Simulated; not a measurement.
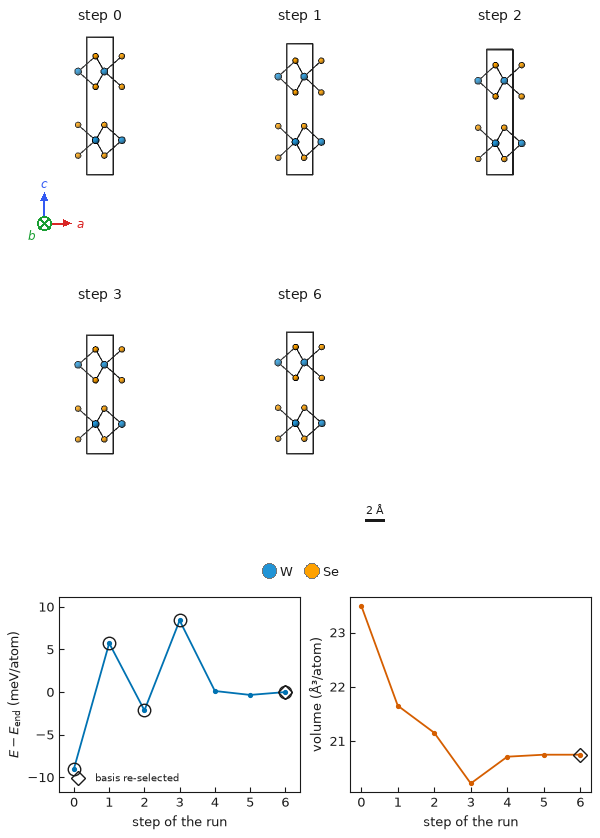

Frames of a relaxation of a crystal of WSe2 (set up in P6_3/mmc), marked on the history of the run. Style: ball-and-stick. Shown: the cell of the calculation, along the b axis.

Case: relaxed at 2 GPa.

All numbers below come from DFT PBE, scalar-relativistic, plane waves, PAW.

Input file:
```yaml
crystal:
  lattice:
    - [3.299895986, 0.0, 0.0]
    - [-1.649947993, 2.8577937537, 0.0]
    - [0.0, 0.0, 14.9482878706]
  atoms:
    - { symbol: W, position: [0.6666666667, 0.3333333333, 0.75] }
    - { symbol: W, position: [0.3333333333, 0.6666666667, 0.25] }
    - { symbol: Se, position: [0.3333333333, 0.6666666667, 0.8615430793] }
    - { symbol: Se, position: [0.6666666667, 0.3333333333, 0.3615430793] }
    - { symbol: Se, position: [0.3333333333, 0.6666666667, 0.6384569207] }
    - { symbol: Se, position: [0.6666666667, 0.3333333333, 0.1384569207] }
basis:
  ecutwfc: 420
kpoints:
  mp_grid: { grid: [12, 12, 2] }
hamiltonian:
  xc: pbe
scf:
  occupations: { method: gaussian, width: 0.02 }
output:
  forces: true
  stress: true
  eigenvalues: true
relax:
  adjacent_minimum: "off"
  f_tol: 0.008
  max_steps: 50
  cell: { stress_tol: 0.08, p_target: 2.0 }
```

Launched with:
```bash
dft run input.yaml --threads 1 --pin off --max-ram 2560MiB --backend cpu --events-out ev --progress --plain --runs-dir out
```

Describe the path.

Answer. The largest moves relative to the cell, 0.21 Å, are those of Se3, Se4, Se5 and Se6. Se3 goes along +c. W stays in place. Cell: a = b 3.300 → 3.298 Å (0.0 %), c 14.948 → 13.213 Å (−11.6 %). Volume −11.7 %. Near-neighbour distances that change, for instance: W1–Se3 2.532 → 2.541 Å. The space group stays P6_3/mmc (No. 194). Over 5 accepted moves (6 points after the start) the energy rises by 9.0 meV per atom. With the target pressure of 2 GPa, the enthalpy E + pV changes by −25.3 meV per atom. The largest force component goes from 0.32 to 0.0024 eV/Å. The pressure goes from 2.27 to 1.98 GPa. The SCF was repeated once at an unchanged geometry on a basis and grid sized afresh for the cell, which shifted the energy by 0.3 meV per atom at most. Energy changes below include the shifts from bases selected anew. From step 0 to 1: Se atoms move most (0.14 Å), volume −7.8 %, energy +14.7 meV per atom. From step 1 to 2: Se atoms move most (0.05 Å), volume −2.3 %, energy −7.9 meV per atom. From step 2 to 3: Se atoms move most (0.06 Å), volume −4.4 %, energy +10.6 meV per atom. From step 3 to 6: Se atoms move most (0.04 Å), volume +2.6 %, energy −8.4 meV per atom.

Limits of the set-up: without a dispersion correction the spacing of layers or molecules that only dispersion holds together is unreliable.

Time and hardware: the run behind this (6 atoms in its input) took 2.1 min of wall time on one thread of Arm Neoverse V1, with a peak memory of 0.53 GiB. The host was shared with other jobs. The program was a development build.
